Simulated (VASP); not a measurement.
# Geometry relaxation of NaFeO2 (part 3 of 4)

NaFeO2 (R-3m, 4 atoms in the cell); Kohn-Sham DFT of a periodic cell, LDA, VASP PAW LDA potentials, recommended, spin-polarised (VASP 6.6.1); cutoff 250 eV, 7×7×7 k-mesh, fermi-dirac of 0.05 eV, collinear spins. The structure derives from a Materials Project entry. Some settings of this run were made unusual or wrong on purpose.

Geometry of the input (Å; fractional positions):
```
1.5090  0.8712  5.3371
-1.5090  0.8712  5.3371
0.0000  -1.7424  5.3371
Fe 0.5000  0.5000  0.5000
Na 0.0000  0.0000  0.0000
O  0.2349  0.2349  0.2349
O  0.7651  0.7651  0.7651
```

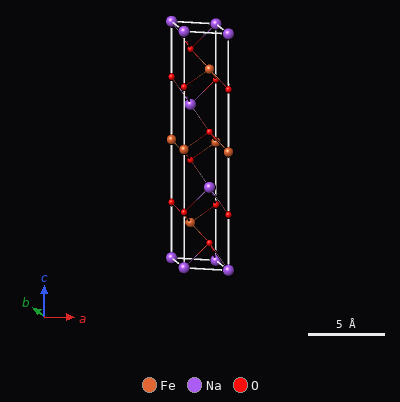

**Figure 1.** The input geometry (ball-and-stick view of the cell 3 times as large as that of the calculation, set on its symmetry axes, seen slightly off an axis).

Parts of OUTCAR, continued:
```
 k-point     5 :       0.1429    0.1429    0.0000
  band No.  band energies     occupation
      1      -9.1703      1.00000
      2      -6.9276      1.00000
      3      -4.2704      1.00000
      4      -3.9271      1.00000
      5       0.5830      1.00000
      6       5.7995      1.00000
      7       6.7866      1.00000
      8       7.2215      1.00000
      9      13.5421      1.00000
     10      14.4740      1.00000
     11      16.2514      1.00000
     12      20.0549      1.00000
     13      20.7596      1.00000
     14      23.5591      0.86032
     15      29.5672      0.00000
     16      30.0586      0.00000
     17      34.1134      0.00000
     18      38.0627      0.00000
     19      41.1429      0.00000

 [... the levels of 18 k-points are left out ...]

 k-point    24 :       0.4286    0.2857    0.1429
  band No.  band energies     occupation
      1      -8.9859      1.00000
      2      -7.1400      1.00000
      3      -4.4255      1.00000
      4      -2.9000      1.00000
      5      -1.3466      1.00000
      6       5.8552      1.00000
      7       7.6601      1.00000
      8       8.4020      1.00000
      9      11.6396      1.00000
     10      12.4248      1.00000
     11      16.2080      1.00000
     12      20.4781      1.00000
     13      21.8226      1.00000
     14      24.0388      0.00042
     15      29.2362      0.00000
     16      30.1519      0.00000
     17      34.6979      0.00000
     18      37.7400      0.00000
     19      42.6674      0.00000

 [... further k-points ...]

 spin component 2

 k-point     1 :       0.0000    0.0000    0.0000
  band No.  band energies     occupation
      1      -9.1117      1.00000
      2      -7.9025      1.00000
      3      -3.7345      1.00000
      4      -3.7345      1.00000
      5       3.2203      1.00000
      6       4.3662      1.00000
      7       5.9677      1.00000
      8       5.9677      1.00000
      9      16.2205      1.00000
     10      17.1892      1.00000
     11      17.1892      1.00000
     12      18.0726      1.00000
     13      18.0726      1.00000
     14      23.1575      0.99995
     15      30.1716      0.00000
     16      30.1716      0.00000
     17      34.5636      0.00000
     18      35.8615      0.00000
     19      43.4829      0.00000

 k-point     2 :       0.1429    0.0000    0.0000
  band No.  band energies     occupation
      1      -8.9207      1.00000
      2      -7.2993      1.00000
      3      -4.2834      1.00000
      4      -3.9235      1.00000
      5       0.9427      1.00000
      6       5.4947      1.00000
      7       6.7124      1.00000
      8       7.3028      1.00000
      9      13.4456      1.00000
     10      14.6140      1.00000
     11      16.4012      1.00000
     12      19.9390      1.00000
     13      20.8537      1.00000
     14      23.6014      0.72552
     15      29.5767      0.00000
     16      29.8379      0.00000
     17      34.5256      0.00000
     18      37.7155      0.00000
     19      41.1748      0.00000

 k-point     3 :       0.2857   -0.0000    0.0000
  band No.  band energies     occupation
      1      -8.5083      1.00000
      2      -7.9051      1.00000
      3      -4.3339      1.00000
      4      -3.4419      1.00000
      5      -1.0501      1.00000
      6       6.6871      1.00000
      7       8.0642      1.00000
      8       8.9331      1.00000
      9       9.4070      1.00000
     10      13.2689      1.00000
     11      15.7274      1.00000
     12      20.2620      1.00000
     13      22.3890      1.00000
     14      24.1169      0.00009
     15      29.8872      0.00000
     16      30.3070      0.00000
     17      33.7584      0.00000
     18      36.9217      0.00000
     19      43.2707      0.00000

 k-point     4 :       0.4286    0.0000    0.0000
  band No.  band energies     occupation
      1      -9.7320      1.00000
      2      -7.1044      1.00000
      3      -4.6512      1.00000
      4      -3.8462      1.00000
      5      -0.3670      1.00000
      6       5.4788      1.00000
      7       8.3725      1.00000
      8       9.0401      1.00000
      9      11.0518      1.00000
     10      13.6702      1.00000
     11      14.0626      1.00000
     12      19.8165      1.00000
     13      21.9798      1.00000
     14      23.7122      0.22387
     15      30.6726      0.00000
     16      31.2620      0.00000
     17      32.8145      0.00000
     18      38.3253      0.00000
     19      43.2729      0.00000

 k-point     5 :       0.1429    0.1429    0.0000
  band No.  band energies     occupation
      1      -9.1693      1.00000
      2      -6.9259      1.00000
      3      -4.2697      1.00000
      4      -3.9268      1.00000
      5       0.5853      1.00000
      6       5.8022      1.00000
      7       6.7898      1.00000
      8       7.2242      1.00000
      9      13.5453      1.00000
     10      14.4775      1.00000
     11      16.2538      1.00000
     12      20.0595      1.00000
     13      20.7645      1.00000
     14      23.5644      0.84704
     15      29.5710      0.00000
     16      30.0624      0.00000
     17      34.1148      0.00000
     18      38.0645      0.00000
     19      41.1447      0.00000

 [... the levels of 18 k-points are left out ...]

 k-point    24 :       0.4286    0.2857    0.1429
  band No.  band energies     occupation
      1      -8.9848      1.00000
      2      -7.1392      1.00000
      3      -4.4253      1.00000
      4      -2.8981      1.00000
      5      -1.3445      1.00000
      6       5.8579      1.00000
      7       7.6631      1.00000
      8       8.4047      1.00000
      9      11.6426      1.00000
     10      12.4279      1.00000
     11      16.2103      1.00000
     12      20.4833      1.00000
     13      21.8270      1.00000
     14      24.0446      0.00037
     15      29.2400      0.00000
     16      30.1558      0.00000
     17      34.6997      0.00000
     18      37.7418      0.00000
     19      42.6698      0.00000

 [... further k-points ...]

------------------------ aborting loop because EDIFF is reached ----------------------------------------

  FORCE on cell =-STRESS in cart. coord.  units (eV):
  Direction    XX          YY          ZZ          XY          YZ          ZX
  --------------------------------------------------------------------------------------
  -------------------------------------------------------------------------------------
  Total      159.7060166    159.7060166    130.2904140      0.0000000      0.0000000      0.0000000
  in kB    18917.5181007  18917.5181007  15433.1772661      0.0000000      0.0000000      0.0000000
  external PRESSURE =   17756.0711559 kB  Pullay stress =       0.0000000 kB

 VOLUME and BASIS-vectors are now :
 -----------------------------------------------------------------------------
  energy-cutoff  :      250.00
  volume of cell :       13.53
      direct lattice vectors                 reciprocal lattice vectors
     1.031515474  0.595545737  3.669657940     0.484723703  0.279855360  0.090834988
    -1.031515474  0.595545737  3.669657940    -0.484723703  0.279855360  0.090834988
     0.000000000 -1.191091473  3.669657940     0.000000000 -0.559710721  0.090834988

 POSITION                                       TOTAL-FORCE (eV/Angst)
 -----------------------------------------------------------------------------------
      0.00000     -0.00000      5.50449        -0.000000     -0.000000     -0.000000
      0.00000     -0.00000     11.00897         0.000000      0.000000     -0.000000
      0.00000     -0.00000      2.53864        -0.000000     -0.000000     38.257410
      0.00000     -0.00000      8.47033        -0.000000      0.000000    -38.257410
 -----------------------------------------------------------------------------------
    total drift:                                0.000000     -0.000000     -0.000000

  FREE ENERGIE OF THE ION-ELECTRON SYSTEM (eV)
  ---------------------------------------------------
  free  energy   TOTEN  =        18.4830616247 eV

  energy  without entropy=       18.5040356633  energy(sigma->0) =       18.49354864

--------------------------------------- Ionic step        3  -------------------------------------------

 number of electron      26.9999932 magnetization       0.0007006

 number of electron      26.9999932 magnetization      -0.0001571

------------------------ aborting loop because EDIFF is reached ----------------------------------------

  FORCE on cell =-STRESS in cart. coord.  units (eV):
  Direction    XX          YY          ZZ          XY          YZ          ZX
  --------------------------------------------------------------------------------------
  -------------------------------------------------------------------------------------
  Total       -7.8242392     -7.8242392     -8.3337041      0.0000000      0.0000000      0.0000000
  in kB     -375.8816505   -375.8816505   -400.3566849      0.0000000      0.0000000      0.0000000
  external PRESSURE =    -384.0399953 kB  Pullay stress =       0.0000000 kB

 VOLUME and BASIS-vectors are now :
 -----------------------------------------------------------------------------
  energy-cutoff  :      250.00
  volume of cell :       33.35
      direct lattice vectors                 reciprocal lattice vectors
     1.395782802  0.805855576  4.941687349     0.358221923  0.206819524  0.067453343
    -1.395782802  0.805855576  4.941687349    -0.358221923  0.206819524  0.067453343
     0.000000000 -1.611711153  4.941687349     0.000000000 -0.413639048  0.067453343

 POSITION                                       TOTAL-FORCE (eV/Angst)
 -----------------------------------------------------------------------------------
      0.00000     -0.00000      7.41253         0.000000      0.000000     -0.000000
      0.00000      0.00000      0.00000         0.000000      0.000000      0.000000
      0.00000     -0.00000      3.48875         0.000000      0.000000     -0.753104
      0.00000     -0.00000     11.33631         0.000000     -0.000000      0.753104
 -----------------------------------------------------------------------------------
    total drift:                                0.000000     -0.000000      0.000000

  FREE ENERGIE OF THE ION-ELECTRON SYSTEM (eV)
  ---------------------------------------------------
  free  energy   TOTEN  =       -32.0628513402 eV

  energy  without entropy=      -31.9926421999  energy(sigma->0) =      -32.02774677

[... ionic steps 4 to 11 ...]

--------------------------------------- Ionic step       12  -------------------------------------------

 number of electron      27.0000082 magnetization       0.0000891

 number of electron      27.0000082 magnetization      -0.0000898

------------------------ aborting loop because EDIFF is reached ----------------------------------------

  FORCE on cell =-STRESS in cart. coord.  units (eV):
  Direction    XX          YY          ZZ          XY          YZ          ZX
  --------------------------------------------------------------------------------------
  -------------------------------------------------------------------------------------
  Total        0.0425160      0.0425160     -0.0147325      0.0000000      0.0000000      0.0000000
  in kB        2.2309364      2.2309364     -0.7730552      0.0000000      0.0000000      0.0000000
  external PRESSURE =       1.2296059 kB  Pullay stress =       0.0000000 kB

 VOLUME and BASIS-vectors are now :
 -----------------------------------------------------------------------------
  energy-cutoff  :      250.00
  volume of cell :       30.53
      direct lattice vectors                 reciprocal lattice vectors
     1.361545374  0.786088588  4.754671475     0.367229774  0.212020209  0.070106491
    -1.361545374  0.786088588  4.754671475    -0.367229774  0.212020209  0.070106491
     0.000000000 -1.572177177  4.754671475     0.000000000 -0.424040418  0.070106491

 POSITION                                       TOTAL-FORCE (eV/Angst)
 -----------------------------------------------------------------------------------
      0.00000     -0.00000      7.13201         0.000000      0.000000     -0.000000
      0.00000      0.00000      0.00000        -0.000000      0.000000     -0.000000
      0.00000     -0.00000      3.36274         0.000000      0.000000     -0.007558
      0.00000     -0.00000     10.90128         0.000000     -0.000000      0.007558
 -----------------------------------------------------------------------------------
    total drift:                                0.000000      0.000000      0.000000

  FREE ENERGIE OF THE ION-ELECTRON SYSTEM (eV)
  ---------------------------------------------------
  free  energy   TOTEN  =       -32.4146647238 eV

  energy  without entropy=      -32.3491797823  energy(sigma->0) =      -32.38192225

--------------------------------------- Ionic step       13  -------------------------------------------

 number of electron      27.0000084 magnetization      -0.0000236

 number of electron      27.0000084 magnetization       0.0000420

------------------------ aborting loop because EDIFF is reached ----------------------------------------

  FORCE on cell =-STRESS in cart. coord.  units (eV):
  Direction    XX          YY          ZZ          XY          YZ          ZX
  --------------------------------------------------------------------------------------
  -------------------------------------------------------------------------------------
  Total        0.0147215      0.0147215      0.0280136      0.0000000     -0.0000000      0.0000000
  in kB        0.7724286      0.7724286      1.4698631      0.0000000     -0.0000000      0.0000000
  external PRESSURE =       1.0049068 kB  Pullay stress =       0.0000000 kB

 VOLUME and BASIS-vectors are now :
 -----------------------------------------------------------------------------
  energy-cutoff  :      250.00
  volume of cell :       30.54
      direct lattice vectors                 reciprocal lattice vectors
     1.362145180  0.786434887  4.750786623     0.367068068  0.211926848  0.070163819
    -1.362145180  0.786434887  4.750786623    -0.367068068  0.211926848  0.070163819
     0.000000000 -1.572869773  4.750786623     0.000000000 -0.423853696  0.070163819

 POSITION                                       TOTAL-FORCE (eV/Angst)
 -----------------------------------------------------------------------------------
      0.00000     -0.00000      7.12618        -0.000000     -0.000000     -0.000000
      0.00000      0.00000      0.00000         0.000000     -0.000000      0.000000
      0.00000     -0.00000      3.35970         0.000000      0.000000     -0.011143
      0.00000     -0.00000     10.89266         0.000000     -0.000000      0.011143
 -----------------------------------------------------------------------------------
    total drift:                               -0.000000     -0.000000      0.000000

  FREE ENERGIE OF THE ION-ELECTRON SYSTEM (eV)
  ---------------------------------------------------
  free  energy   TOTEN  =       -32.4146888703 eV

  energy  without entropy=      -32.3492362386  energy(sigma->0) =      -32.38196255

--------------------------------------- Ionic step       14  -------------------------------------------

 number of electron      27.0000083 magnetization      -0.0010893

 Free energy of the ion-electron system (eV)
  ---------------------------------------------------
  ext. energy  EPLUGINS =         0.00000000
  ---------------------------------------------------
  free energy    TOTEN  =       -32.41469906 eV

  energy without entropy =      -32.34924711  energy(sigma->0) =      -32.38197309

 E-fermi :   6.9375     XC(G=0): -13.4033     alpha+bet :-15.6093

 val. band max:        6.9360057849   @ k =  -0.4286   0.1429  -0.0000
 cond. band min:       6.9400801437   @ k =  -0.2857   0.1429   0.0000
 fundamental gap:      0.0040743588
 Fermi energy:         6.9375355156

 spin component 1
```

The LDA cell relaxation behind this (4 atoms in its input) took 2.1 min of wall time on one MPI rank of Intel Xeon 6975P-C (Granite Rapids). Launch command: `mpirun -np 1 vasp_std > vasp.out`. The host was shared, so the time is rough.
